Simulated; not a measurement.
Band-structure calculation, with input and output: CrPdO₂ (part 1 of 2)

The run: band-structure calculation of CrPdO₂ (R-3m, 4 atoms in the cell). Method and program: DFT, LDA, PAW with the program's default frozen-core files, scalar-relativistic, spin-polarised.

The structure derives from a Materials Project entry. It belongs to a series of runs on one base structure; here: exchange couplings and spin waves by the force theorem, PAW files.

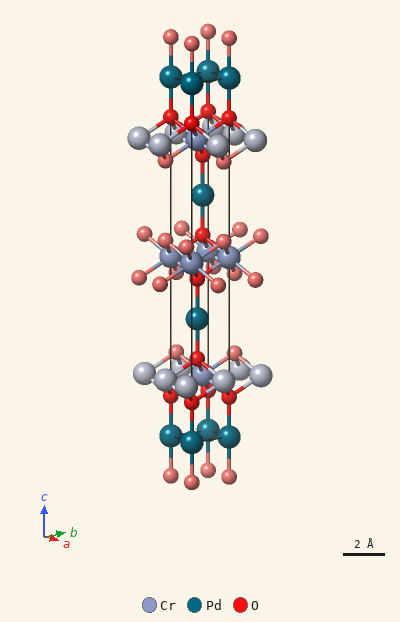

Figure 1. The structure as given in the input (ball-and-stick view of the cell 3 times as large as that of the calculation, set on its symmetry axes, seen slightly off an axis; neighbours outside the cell are drawn fainter). An atom can appear more than once, as a periodic image. Near neighbours in the periodic cell (some may lie outside the picture): Cr has 6 O at 1.97 Å; Pd has 2 O at 2.01 Å; O has 3 Cr at 1.97 Å and 1 Pd at 2.01 Å.

Results in brief

- outcome: converged
- space group (tolerance 0.01 Å): R-3m (166)
- electrons treated: 44
- free energy: −11278.3585 eV
- Fermi energy: 13.392 eV
- net moment of the cell: 2.74 μB
- integrated absolute moment: 2.89 μB
- electronic character: metal
- hardware: 2 threads of Arm Neoverse V1, 24 GiB of memory available, shared host
- wall time: 10 min (CPU time 19 min)
- peak memory: 1.6 GiB

Input
```yaml
crystal:
  lattice:
    - [1.4720562901, 0.8498920953, 6.0193976397]
    - [-1.4720562901, 0.8498920953, 6.0193976397]
    - [0.0, -1.6997841907, 6.0193976397]
  atoms:
    - { symbol: Cr, position: [0.5, 0.5, 0.5], spin: 2.3 }
    - { symbol: Pd, position: [0.0, 0.0, 0.0] }
    - { symbol: O, position: [0.88867409, 0.88867409, 0.88867409] }
    - { symbol: O, position: [0.11132591, 0.11132591, 0.11132591] }
magnetization:
  spin_polarized: true
kpoints:
  mp_grid: { grid: [10, 10, 10] }
  band_path:
    path:
      - [0.0, 0.0, 0.0]
      - [0.5, 0.5, 0.5]
      - [0.820043172, 0.179956828, 0.5]
      - [0.5, -0.179956828, 0.179956828]
      - [0.5, 0.0, 0.0]
      - [0.0, 0.0, 0.0]
      - [0.339978414, -0.339978414, 0.0]
      - [0.660021586, 0.0, 0.339978414]
      - [0.5, 0.0, 0.5]
    npoints: 8
scf:
  occupations: { method: fermi_dirac, width: 0.05 }
  lower_state_search: "off"
hamiltonian:
  xc: lda
  pseudopotentials: { kind: paw }
output:
  eigenvalues: false
  eigenstates:
    nscf_kmesh: { grid: [10, 10, 10] }
    top_band: c41
    exchange_couplings: { magnetic: [{ species: Cr }] }
  write_density: true
  write_potential: true
  elf: true
  volumetric_format: npy
```

Command:
```bash
dft run input.yaml --threads 2 --pin off --max-ram 6144MiB --backend cpu --events-out ev --progress --plain --runs-dir out
```

Output
```
settings of this run that can trade accuracy for cost: output.eigenvalues: false. Do not mix this run's numbers with those of runs without the same settings; the input reference describes each key
basis.fft_grid_basis auto: the FFT boxes are laid along the combinations [[1, -1, 0], [0, 1, 0], [0, -1, 1]] of the cell's own vectors, 2.944, 6.255 and 2.944 Å long. The dense box has 20×45×20 points. Along the cell's own vectors, as sized, it would have 45×45×45, 5.06 times as many. Of the 12 symmetry operations that the crystal satisfies within crystal.symmetry.tolerance (time reversal apart; of a slab, those that keep its plane) the dense box along the cell's own vectors carries 12, and the one as laid loses 8 of those. basis.fft_grid_basis: typed keeps the cell's own vectors: state it where this run's energies or levels are differenced outside the engine with another run's, or held beside a run that keeps those vectors. Those combinations have planes normal to reciprocal vector 3, as the cell's own vectors have. Each planar average written beside output.write_density, output.write_potential has a row for each plane of the box: 20. The volumetric files lie along those combinations, not along the cell's own vectors: a cube or XSF file states them, and fields.json those of NumPy files.
Engine: dft, aarch64-unknown-linux-gnu
Pseudopotentials: kind: paw
Pseudopotential: Cr, paw, valence charge 14, recommended cutoff 420 eV (normal), Cr.paw
Pseudopotential: Pd, paw, valence charge 18, recommended cutoff 420 eV (normal), Pd.paw
Pseudopotential: O, paw, valence charge 6, recommended cutoff 420 eV (normal), O.paw
Functional definition: SPW92
  exchange = slater_x
  correlation = pw_c
Crystal: 4 atoms, lattice volume = 45.185 Å³
Basis set: ecut = 420 eV, 885 PW (Γ), FFT grids on a1−a2, a2, −a2+a3
Bands: 28, of which v1, the nominal top of the filled ones, is band 22 counted from 1 (21 counted from 0)
Symmetry: 12 space group operations
Space group: R-3m (ITA 166), of the structure as read, at distance tolerance 3.6e-5 Å
Magnetic group: BNS 166.97 (UNI 1327), of the structure as read, at distance tolerance 3.6e-5 Å
k-points: 116 of 1000
Non-local potential: Cr, projectors of the file, l = 0: 3, l = 1: 2, l = 2: 3, l = 3: 1
Non-local potential: Pd, projectors of the file, l = 0: 2, l = 1: 2, l = 2: 2, l = 3: 1
Non-local potential: O, projectors of the file, l = 0: 2, l = 1: 2, l = 2: 1
PAW form: soft (Blöchl's): semilocal exchange-correlation on the pseudo side does not see the compensation charge
PAW frozen core: Cr, regenerated for the run's functional, and the local potential with it (the file was generated under x = pbe(κ = 0.804, μ = 0.2195149727645171), c = pbe(β = 0.06672455060314922))
PAW frozen core: Pd, regenerated for the run's functional, and the local potential with it (the file was generated under x = pbe(κ = 0.804, μ = 0.2195149727645171), c = pbe(β = 0.06672455060314922))
PAW frozen core: O, regenerated for the run's functional, and the local potential with it (the file was generated under x = pbe(κ = 0.804, μ = 0.2195149727645171), c = pbe(β = 0.06672455060314922))
PAW one-centre angular grid: Cr, 590 points (default); XC on 64 Gauss nodes
PAW one-centre angular grid: Pd, 590 points (default); XC on 64 Gauss nodes
PAW one-centre angular grid: O, 110 points (default); XC on 64 Gauss nodes
Initial density: superposition of atomic densities (chi_scale 0.1, normalization cell, long waves kept (reshape's long-wave potential 0.23 eV rms))
Starting moments: Σ|m| = 2.3 μB on 1 of 4 sites
Initial wavefunctions: pseudopotential atomic-orbital guess
Functional: x = slater, c = lda
SCF iter   1: F=—  HF=-11279.399002 eV  |F-HF|=—  |Δ(HF+E_count)|=         —  Δρ=8.19e-2 (↑8.19e-2 ↓7.54e-2)  dr2=1.80e1  dr2_m=1.41e-1  M=2.525 μB ∫|m|=2.536 μB  β_m=1.00  ethr=3.10e-3  ⟨swp⟩=5.3  Hψ=22519  notcnv=0
preconditioner: auto → Kerker (q_TF=auto, 2.716 Å⁻¹)  [metal: Δε(μ)=0.004 eV  Ē_g=9.155 eV  σ=0.050 eV  W_gap=0.02  n_scr=16 (ndim 8)  ℏωp=29.2 eV  f_vac=0.000  D(μ)=2.96/eV (n_scr^D=30)]
spin=Collinear: Kerker preconditioning applied to the charge; magnetization (m = ρ↑ − ρ↓) channel mixes plain (no charge-response kernel on spin).
SCF iter   2: F=—  HF=-11278.613300 eV  |F-HF|=—  |Δ(HF+E_count)|=   7.86e-1  Δρ=5.30e-2 (↑5.30e-2 ↓3.91e-2)  dr2=3.79e0  dr2_m=4.80e-2  M=2.264 μB ∫|m|=2.421 μB  β_m=0.30  ethr=3.10e-3  ⟨swp⟩=2.5  Hψ=13622  notcnv=0  defer=38
SCF iter   3: F=—  HF=-11278.414264 eV  |F-HF|=—  |Δ(HF+E_count)|=   1.99e-1  Δρ=3.32e-2 (↑3.32e-2 ↓3.12e-2)  dr2=8.32e-1  dr2_m=1.53e-1  M=2.753 μB ∫|m|=2.859 μB  β_m=1.00  ethr=3.10e-3  ⟨swp⟩=2.0  Hψ=9938  notcnv=0  defer=114
SCF iter   4: F=—  HF=-11278.285414 eV  |F-HF|=—  |Δ(HF+E_count)|=   1.29e-1  Δρ=9.71e-3 (↑9.71e-3 ↓8.67e-3)  dr2=6.89e-2  dr2_m=1.31e-3  M=2.698 μB ∫|m|=2.821 μB  β_m=0.30  ethr=1.89e-3  ⟨swp⟩=2.0  Hψ=8496  notcnv=0  defer=114
SCF iter   5: F=—  HF=-11278.314619 eV  |F-HF|=—  |Δ(HF+E_count)|=   2.92e-2  Δρ=4.23e-3 (↑4.23e-3 ↓4.14e-3)  dr2=2.21e-2  dr2_m=8.83e-4  M=2.686 μB ∫|m|=2.825 μB  β_m=0.30  ethr=1.57e-4  ⟨swp⟩=2.0  Hψ=13765  notcnv=0  defer=115
Mixer restart at iter 5: flushing history
spin-set hold released at iteration 5 (site moments contracting): the magnetisation degrees of freedom join the quasi-Newton model from the next iteration; the mixer history was flushed
SCF iter   6: F=—  HF=-11278.335979 eV  |F-HF|=—  |Δ(HF+E_count)|=   2.14e-2  Δρ=3.96e-3 (↑3.96e-3 ↓2.32e-3)  dr2=1.09e-2  dr2_m=2.10e-3  M=2.727 μB ∫|m|=2.870 μB  β_m=0.64  ethr=5.02e-5  ⟨swp⟩=1.0  Hψ=6381  notcnv=0  defer=115
SCF iter   7: F=—  HF=-11278.355596 eV  |F-HF|=—  |Δ(HF+E_count)|=   1.96e-2  Δρ=2.28e-3 (↑1.98e-3 ↓2.28e-3)  dr2=7.43e-3  dr2_m=2.06e-4  M=2.719 μB ∫|m|=2.858 μB  β_m=0.76  ethr=2.47e-5  ⟨swp⟩=2.1  Hψ=9990  notcnv=0  defer=115
SCF iter   8: F=—  HF=-11278.359117 eV  |F-HF|=—  |Δ(HF+E_count)|=   3.52e-3  Δρ=2.86e-3 (↑2.86e-3 ↓7.53e-4)  dr2=7.41e-3  dr2_m=6.54e-4  M=2.751 μB ∫|m|=2.898 μB  β_m=0.67  ethr=1.69e-5  ⟨swp⟩=2.0  Hψ=9272  notcnv=0  defer=115
SCF iter   9: F=—  HF=-11278.358596 eV  |F-HF|=—  |Δ(HF+E_count)|=   5.21e-4  Δρ=1.27e-3 (↑1.27e-3 ↓4.62e-4)  dr2=1.87e-3  dr2_m=1.68e-4  M=2.748 μB ∫|m|=2.894 μB  β_m=0.74  ethr=1.68e-5  ⟨swp⟩=1.1  Hψ=6946  notcnv=0  defer=115
SCF iter  10: F=—  HF=-11278.358487 eV  |F-HF|=—  |Δ(HF+E_count)|=   1.09e-4  Δρ=1.72e-4 (↑1.72e-4 ↓1.25e-4)  dr2=5.78e-5  dr2_m=3.76e-6  M=2.744 μB ∫|m|=2.889 μB  β_m=0.77  ethr=4.25e-6  ⟨swp⟩=1.0  Hψ=6413  notcnv=0  defer=115
SCF iter  11: F=—  HF=-11278.358491 eV  |F-HF|=—  |Δ(HF+E_count)|=   4.46e-6  Δρ=5.49e-5 (↑5.49e-5 ↓3.23e-5)  dr2=2.84e-6  dr2_m=2.76e-7  M=2.743 μB ∫|m|=2.888 μB  β_m=0.89  ethr=1.31e-7  ⟨swp⟩=1.1  Hψ=6450  notcnv=0  defer=115
SCF iter  12: F=—  HF=-11278.358491 eV  |F-HF|=—  |Δ(HF+E_count)|=   3.41e-7  Δρ=1.10e-5 (↑6.79e-6 ↓1.10e-5)  dr2=1.30e-7  dr2_m=8.97e-9  M=2.744 μB ∫|m|=2.888 μB  β_m=0.94  ethr=6.45e-9  ⟨swp⟩=2.1  Hψ=8727  notcnv=0  defer=115
SCF iter  13: F=—  HF=-11278.358491 eV  |F-HF|=—  |Δ(HF+E_count)|=   2.98e-9  Δρ=9.00e-6 (↑9.00e-6 ↓3.67e-6)  dr2=1.10e-7  dr2_m=4.54e-9  M=2.744 μB ∫|m|=2.888 μB  β_m=0.97  ethr=2.27e-10  ⟨swp⟩=4.1  Hψ=14014  notcnv=0
SCF iter  14: F=-11278.358491 eV  HF=-11278.358491 eV  |F-HF|=1.89e-10  |Δ(HF+E_count)|=   7.43e-9  Δρ=7.54e-7 (↑7.54e-7 ↓4.40e-7)  dr2=3.95e-10  dr2_m=6.06e-11  M=2.744 μB ∫|m|=2.888 μB  ethr=2.27e-10  ⟨swp⟩=2.0  Hψ=11049  notcnv=0
SCF 1 converged in 14 iterations: F = -11278.358491 eV  dr2 = 3.95e-10
  greatest PAW one-centre occupation: 1.000 electrons in one spin orbital (limit 2), on the Cr atom at site 0 (counted from 0), in its partial waves of l = 0
```

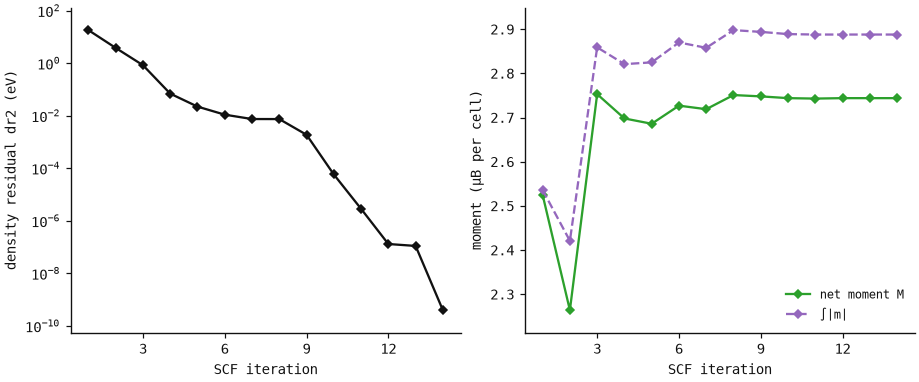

Figure 2. Convergence of the self-consistent field: density residual dr2 and magnetic moment against the SCF iteration. The residual falls at every step. The net moment goes from 2.5 to 2.7 μB per cell.

```
NSCF: frozen V_eff on 65 k-points
NSCF: frozen V_eff on 116 k-points
Exchange couplings: 0 of 2 parts done
Exchange couplings: 1 of 2 parts done
Exchange couplings: 0 of 5 parts done
Exchange couplings: 1 of 5 parts done
Exchange couplings: 2 of 5 parts done
Exchange couplings: 3 of 5 parts done
Exchange couplings: 4 of 5 parts done
SCF converged after 14 iterations
Magnetization: 2.7437 μB (23.3719 up, 20.6281 down)
Absolute magnetization: 2.8891 μB (∫|ρ↑−ρ↓|, with the PAW one-centre terms)
Spin contamination: 0.1298 ħ² per cell (⟨S²⟩ above its minimum at these occupations)
Per-site moments (μB) at R_I (Å): [(2.2562366556487627, 0.8133653653747266), (-0.027929602526040598, 0.8292672133656752), (0.00582182467858269, 0.8133653653747266), (0.005821824678582742, 0.8133653653747266)]
Free energy (F): -11278.358491 eV
Harris-Foulkes:  -11278.358491 eV  (|F-HF|=1.89e-10)
Internal energy: -11278.341986 eV  (E = F + TS)
E sigma→0 (E₀):  -11278.350239 eV
Entropy (-TS):   -0.016505 eV (-4.126 meV/atom)
Fermi energy:    13.392428 eV
--- Per-component energies (eV) ---
  E_band       = -440.600730
  E_kinetic    = 1199.759349
  E_local      = -4206.878910  (includes V_loc(G=0)·N_el)
  E_nonlocal   = 408.937651
  E_hartree    = 1686.749676
  E_xc         = -447.957739
  E_vxc        = -571.284484  (∫ρ·V_xc dr)
  E_paw        = -5058.368644  (= ΣΔE_a)
  E_vpaw       = -644.639554  (= ΣTr[D̂ρ^β])
  E_aug_tail   = 0.005703  (compensation charges beyond the density's cutoff)
  E_ewald      = -4861.828773
  E_core_change = 1.239701  (= ΣΔE_core)
  E_smearing   = -0.016505  (= −TS)
  E_closure    = 0.000000  (closes the sum)
  Σ components = -11278.358491   (vs F -11278.358491, Δ=0.00e0)
--- Band table (eV; the first three rows and the last of 232) ---
```
